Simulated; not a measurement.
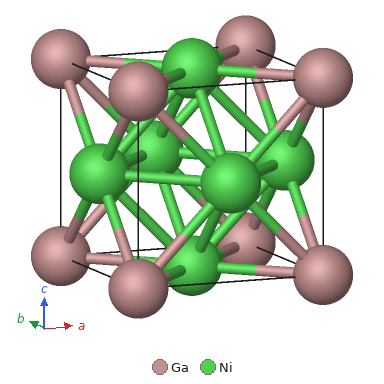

System: GaNi₃, space group Pm-3m (No. 221). The picture shows the conventional cell.

The cell holds 4 atoms.

Computed with an electronic-structure code: volume and cell lengths of one structure relaxed by several density functionals; plane waves with PAW datasets, Γ-centred k mesh. All runs: collinear spin.

```json
{"setting": "occupations", "value": "Gaussian"}
{"setting": "smearing width", "value": "0.1 eV"}
```

The space group named is that of the starting cell.

Predict the volume by functional. The cases: PBEsol; PBE+D3(BJ); PBE.

PBEsol gives 10.990 Å³/atom, PBE+D3(BJ) 11.113 Å³/atom and PBE 11.517 Å³/atom.

```json
{"functional": "PBEsol", "volume (Å³/atom)": "10.990"}
{"functional": "PBE+D3(BJ)", "volume (Å³/atom)": "11.113"}
{"functional": "PBE", "volume (Å³/atom)": "11.517"}
```

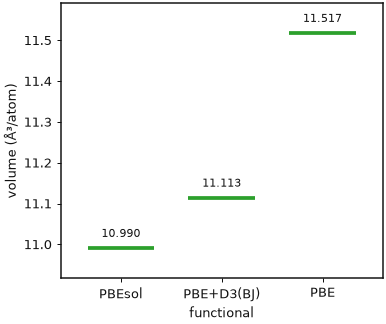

Time and hardware: 3 of the runs behind this (inputs of 4 atoms) took 92 s to 2.3 min of wall time each, on one thread of Intel Xeon Platinum 8259CL (Skylake/Cascade Lake), where recorded. Some hosts were shared with other jobs. The program was a development build.
